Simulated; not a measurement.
## Electronic structure of GaS in real space

Input

```
crystal:
  lattice:
    - [4.4606636208, 0.0, 0.0]
    - [-2.2303318104, 3.8630480133, 0.0]
    - [0.0, 0.0, 5.1703634737]
  atoms:
    - { symbol: Ga, position: [0.6666666667, 0.3333333333, 0.4370222941] }
    - { symbol: Ga, position: [0.3333333333, 0.6666666667, -0.0629777059] }
    - { symbol: S, position: [0.6666666667, 0.3333333333, 0.9369777059] }
    - { symbol: S, position: [0.3333333333, 0.6666666667, 0.4369777059] }
basis:
  ecutwfc: 420
kpoints:
  mp_grid: { grid: [12, 12, 8] }
hamiltonian:
  xc: pbe
scf:
  occupations: { method: gaussian, width: 0.1 }
output:
  forces: true
  stress: true
  eigenvalues: true
  write_density: true
  write_potential: true
  elf: true
  volumetric_format: npy
relax:
  adjacent_minimum: "off"
  f_tol: 0.01
  max_steps: 60
  cell: { stress_tol: 0.1 }
```

Run with:

```sh
dft run input.yaml --threads 1 --pin off --max-ram 2560MiB --backend cpu --events-out ev --progress --plain --runs-dir out
```

Below, planes, directions and counts refer to the conventional cell (a = 4.46 Å, b = 4.46 Å, c = 5.17 Å, α = 90.00°, β = 90.00°, γ = 120.00°).

The fields are those of the relaxed geometry.

Space group P6₃/mmc; a cell that goes back to a database of computed crystals (as listed there, or changed since), not necessarily the ambient phase.

All numbers below come from DFT PBE, scalar-relativistic, plane waves, PAW.

In a PAW calculation such maps are meaningful between the atoms, not at the nuclei.

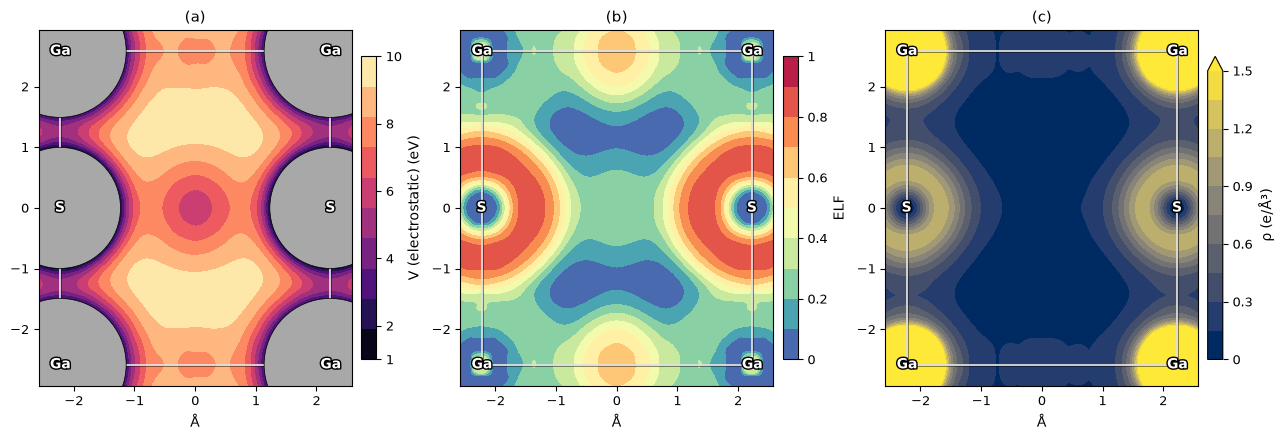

Figure 1. (a) electrostatic potential energy of an electron; (b) ELF; (c) valence electron density on the (100) plane of the conventional cell. Grey discs cover the atomic cores in the potential map.

**What do the fields say about this system?**

The section cuts through Ga and S sites. Ga–S (2.58 Å): ρ at the midpoint is about 0.38 e/Å³, with its minimum of 0.3 e/Å³ about 1.1 Å from Ga; the ELF peaks at about 0.90 in the valence shell of S, 0.8 Å from its nucleus, and drops to about 0.30 between the two atoms. Between the atoms the lowest density in this plane is 0.05 e/Å³. The features right at Ga lie inside the PAW spheres, where the map follows smoothed inner orbitals and isn't to be read closely. Outside the cores the potential energy rises away from the atoms and is highest about 1.7 Å from the nearest atoms; its zero is arbitrary.

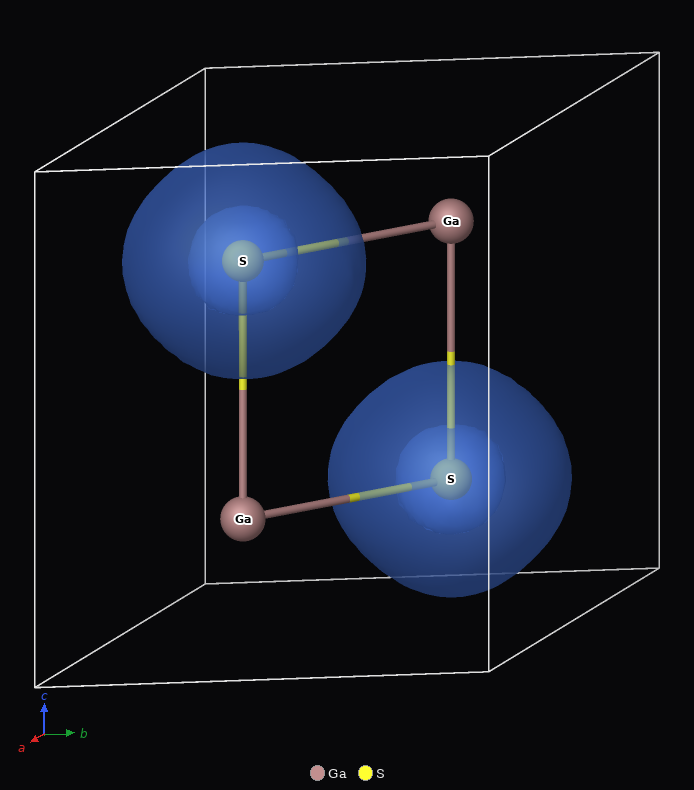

Figure 2. Isosurface of the electron localisation function at 0.7 (blue), seen slightly off an axis. Core shells and regions of very low density are left out. Sticks mark near contacts.

**Describe the localisation domains.**

The ELF exceeds this value in two regions wrapped around S (the valence shell of each), counted in one cell of 4 atoms. Any copies at cell faces, edges or corners count once. Along the contacts the grid gives the following. Ga–S (2.57 Å): the ELF peaks at about 0.90 in the valence shell of S, 0.8 Å from its nucleus, and is about 0.55 at the midpoint.

**Does the calculation make it a metal, or give it a gap?**

It is metallic or semimetallic at this level of theory: no gap opens.

The PBE cell relaxation behind this (4 atoms in its input) took 59 s of wall time on one thread of Arm Neoverse V2, with a peak memory of 0.44 GiB. The host was shared, and the program was a development build.
